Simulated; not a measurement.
Given this structure:

```
Pb Se
1.0
     4.33053    0.00000    0.00000
    -2.16527    3.75035    0.00000
     0.00000    0.00000   10.60760
Pb Se
3 3
Cartesian
  0.0000 0.0000 0.0000
  2.1653 1.2501 3.5359
  0.0000 2.5002 7.0717
  0.0000 2.5002 1.7179
  0.0000 0.0000 5.2538
  2.1653 1.2501 8.7897
```

**Work out the structure from the coordinates.**

Composition: PbSe. The lattice is rhombohedral (trigonal R) and the space group R3m (No. 160). The cell comprises 3 formula units: 3 Pb, 3 Se. The polyhedra are PbSe6 octahedra; they share corners and edges. Each Pb has six Se in an octahedral arrangement at 3.03 to 3.09 Å. Se is coordinated by six Pb in an octahedral arrangement at 3.03 to 3.09 Å. The bonds build a three-dimensional framework.

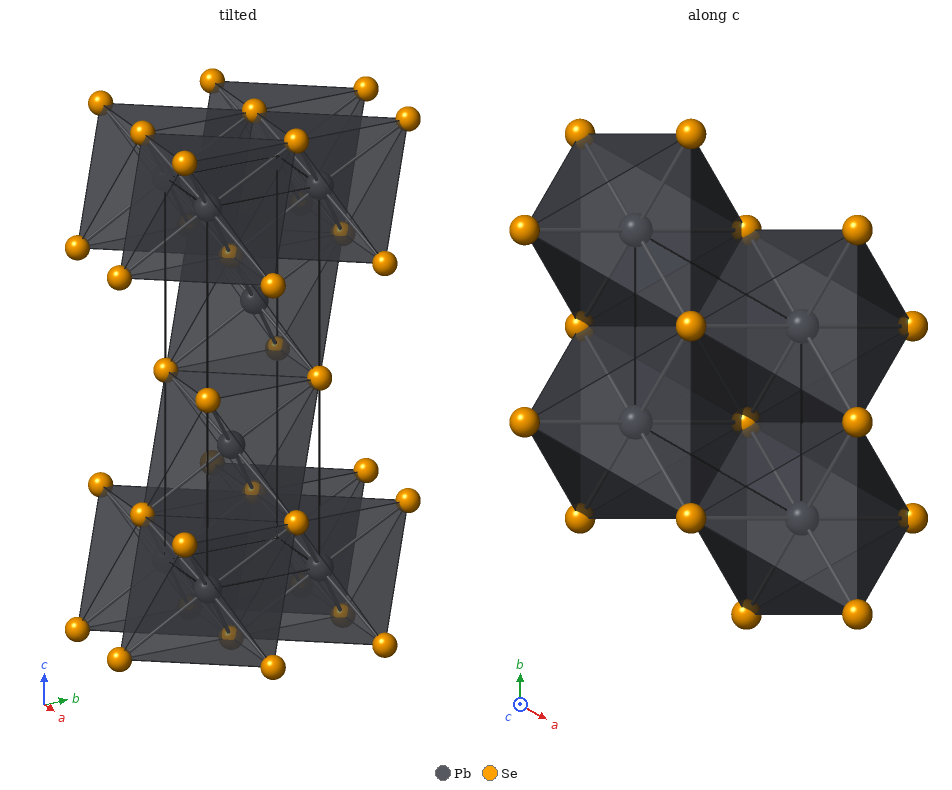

The figure gives a polyhedral picture of the atoms, viewed slightly off an axis and along the c axis. The frame is the conventional unit cell; atoms at its boundary are shown with their periodic copies. A few atoms beyond the faces are included.

The initial geometry was a structure as deposited in the Crystallography Open Database. The cell was then strained or its atoms displaced on purpose. The program was used for an electronic-structure calculation on it.

Time and hardware: the run behind this (2 atoms in its input) took 5.2 s on one thread of Intel Xeon 6975P-C (Granite Rapids), with a peak memory of 0.51 GiB. The command was `dft run input.yaml --threads 1 --pin off --max-ram 2048MiB --backend cpu --events-out ev --progress --plain --runs-dir out`. The host was shared, and the program was a development build.
